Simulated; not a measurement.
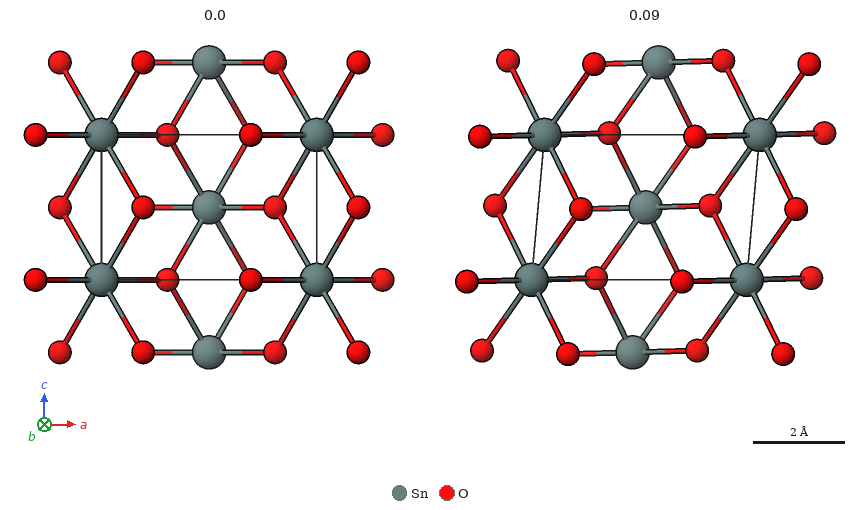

Solid SnO2 (set up in P4_2/mnm), under shear of c along a (cell held, atoms relaxed), with energies (extrapolated to zero smearing) counted from the relaxed crystal, which is the row at zero. The picture shows the first and the last member. Style: ball-and-stick. Shown: the cell of the calculation, along the b axis.

Computed with an electronic-structure code: DFT PBEsol, scalar-relativistic, plane waves, PAW. (plane-wave cutoff 420 eV; k-point mesh 6 × 6 × 8; occupations gaussian; smearing width 0.02 eV; no spin polarisation; atoms relaxed in a fixed cell; force threshold 0.008 eV/Å)

```tsv
strain	energy (meV/atom)	a (Å)	c (Å)	band gap (eV)
0.0	0.00	4.768	3.212	0.92
0.015	0.74	4.768	3.213	0.92
0.03	3.03	4.768	3.214	0.91
0.045	?	?	?	?
0.06	12.17	4.768	3.218	0.88
0.09	27.23	4.768	3.225	0.87
```

Q: Estimate the missing row from the others, and compare with the calculation.

A: A parabola through three neighbouring rows (0.015, 0.03, 0.06) gives, with Lagrange weights, (−0.3333)(0.74) + (1.0000)(3.03) + (0.3333)(12.17) = 6.84 meV/atom. The calculation gives 6.85 meV/atom (a = 4.768 Å, c = 3.216 Å). The estimate is 0.01 meV/atom too low. For the gap a parabola through the rows 0.015, 0.03, 0.06 gives 0.90 eV, and the calculation 0.90 eV (semilocal gaps, lower than measured ones as a rule). From the first member to the last: O–Sn 2.070 → 2.112 Å, O–Sn 2.070 → 2.039 Å.

The whole series:

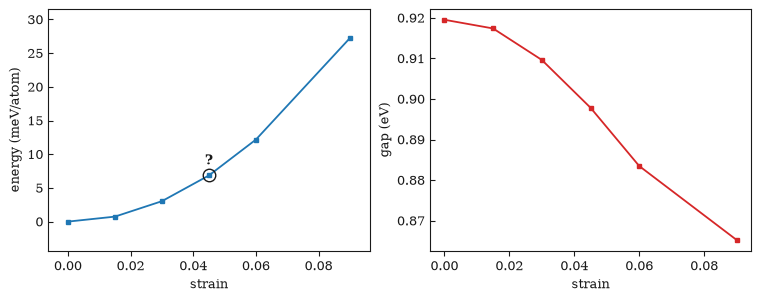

Wall time of the runs with 6 atoms in the input, where recorded: PBEsol single point, 11 s on one thread of Arm Neoverse N1; PBEsol relaxation (5 runs), 27 to 48 s each on one thread (processor not recorded). This isn't a like-for-like benchmark. Some hosts were shared, and the program was a development build.
